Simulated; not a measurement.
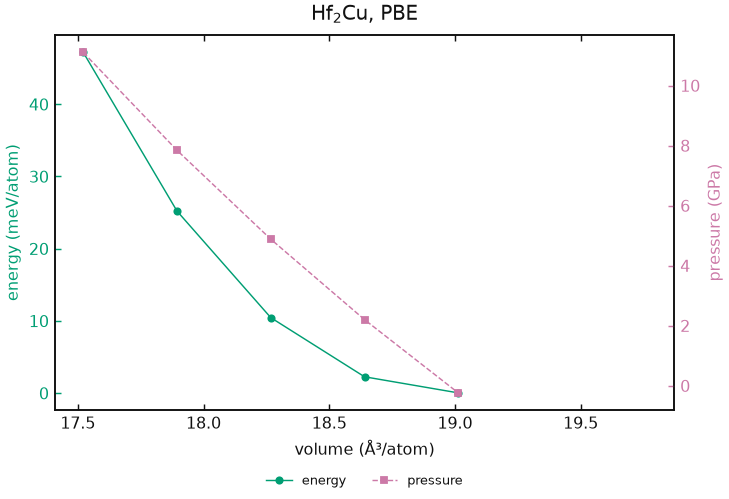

Plotted: energy and pressure against volume for Hf₂Cu, space group I4/mmm (No. 139).

Cell as given: a = 6.001 Å, b = 6.001 Å, c = 6.001 Å, α = 149.37°, β = 149.37°, γ = 43.86°; 3 atoms.

How it was computed, with an electronic-structure code: plane-wave DFT, no spin polarisation; energies at scaled volumes of the given cell, shape and fractions fixed, counted from the fit's minimum, third-order Birch-Murnaghan fit. Level: PBE.

k mesh 12×12×12; occupations Fermi–Dirac; smearing width 0.05 eV; potentials built-in PAW; wave cutoff 420 eV; density cutoff 1680 eV.

The points at volume 19.39 Å³/atom and 19.76 Å³/atom are left out of the plot. What values does the calculation give there?

```json
{"volume (Å³/atom)": "19.39", "energy (meV/atom)": "3.20", "pressure (GPa)": "-2.45"}
{"volume (Å³/atom)": "19.76", "energy (meV/atom)": "11.27", "pressure (GPa)": "-4.46"}
```

Note: the atomic fractions, and in a volume scan the shape, are frozen while scaling, which makes layered, chain and framework solids too stiff.

The PBE equation of state behind this (3 atoms in its input) took 26 s (wall time) on 2 threads of AMD EPYC 9R45 (Zen 5). The host was shared, so the time is rough. The program was a development build.
